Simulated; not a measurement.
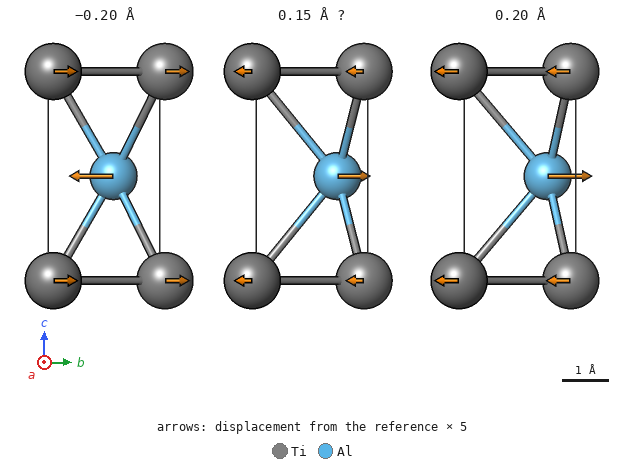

Energy scan for a crystal of TiAl (P-6m2), in which a normal mode at the zone centre (one arbitrary combination within a set of 2 degenerate modes) is frozen in with the cell fixed, the amplitude being the largest displacement of an atom. The picture is a ball-and-stick view of the cell of the calculation, seen along the a axis. Orange arrows: displacements from the reference.

Method: DFT PBEsol, scalar-relativistic, plane waves, PAW. Set-up: plane-wave cutoff 420 eV; k-point mesh 24 × 24 × 14; occupations gaussian; smearing width 0.15 eV; no spin polarisation. Energies (free energies at the smearing named) are counted from the relaxed crystal.

```
largest displacement (Å)  ΔE (meV/cell)
                  −0.200          126.3
                  −0.150           68.3
                  −0.100           29.0
                  −0.050            6.9
                   0.000            0.0
                   0.050            6.0
                   0.100           22.3
                   0.150              ?
                   0.175           59.9
                   0.200           74.6
```

One row is withheld. What is its energy?

Answer. A straight line between the two neighbours gives 47.4 meV/cell. A cubic through the four nearest rows (0.050, 0.100, 0.175, 0.200) gives, with Lagrange weights, (−0.0667)(6.0) + (0.3333)(22.3) + (1.0667)(59.9) + (−0.3333)(74.6) = 46.1 meV/cell. The calculation gives 46.1 meV/cell, so the cubic is right to the digits shown and the straight line 1.3 meV/cell too high, as the curve bends upwards here.

The whole profile:

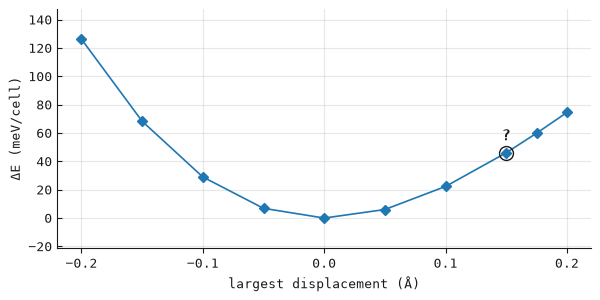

Wall time of the runs, where recorded: PBEsol single point (10 runs, 2 atoms), 9.5 to 13 s each on 1 to 2 threads; PBEsol phonon run, 48 s on 2 threads. They ran on Arm Neoverse V2 or Intel Xeon 6975P-C (Granite Rapids). Launch command of the longest: `dft run input.yaml --threads 2 --pin off --max-ram 5120MiB --backend cpu --events-out ev --progress --plain --runs-dir out`. Each time covers all that its run computed. The hosts were shared, and the program was a development build.
